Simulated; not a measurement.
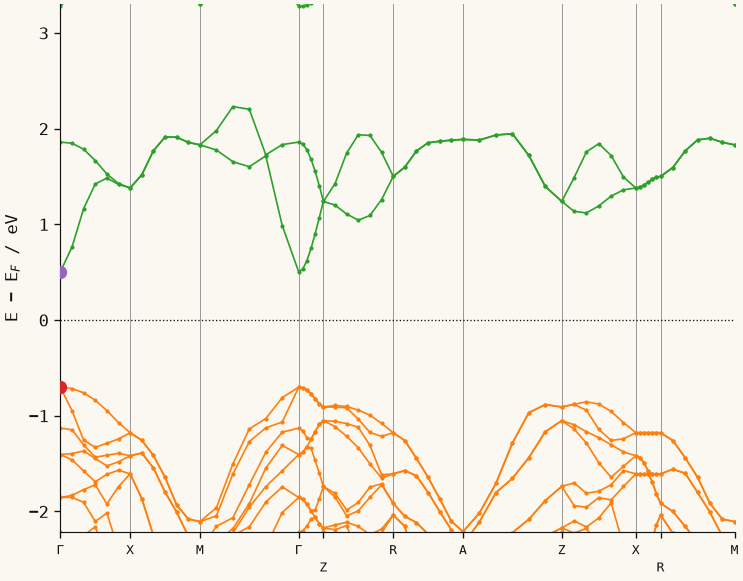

Band structure of HgI₂, space group P4_2/nmc (No. 137), 6 atoms in the cell. Method: DFT with PBE, PAW plane waves, no spin polarisation, 6×6×2 k mesh. Energies are counted from the Fermi level. The path runs straight from each named point to the next. The path has few k points, so lines between them are rough.

The material is gapped. The gap along this path is 1.21 eV and direct: both edges lie at Γ. Two bands meet at the valence-band top at Γ: it is doubly degenerate (spin aside). The top valence band spans 1.5 eV and the lowest conduction band 1.4 eV. The direct gaps are 1.21 eV at Γ, 2.56 eV at X and 2.68 eV at R.

The atoms aren't at rest in this cell (largest force 0.4 eV/Å), so the relaxed material can differ. Spin-orbit coupling is left out, which matters for Hg and I.

The run behind this (6 atoms in its input) needed 80 s (wall time) on one thread (processor not recorded). The program was a development build.
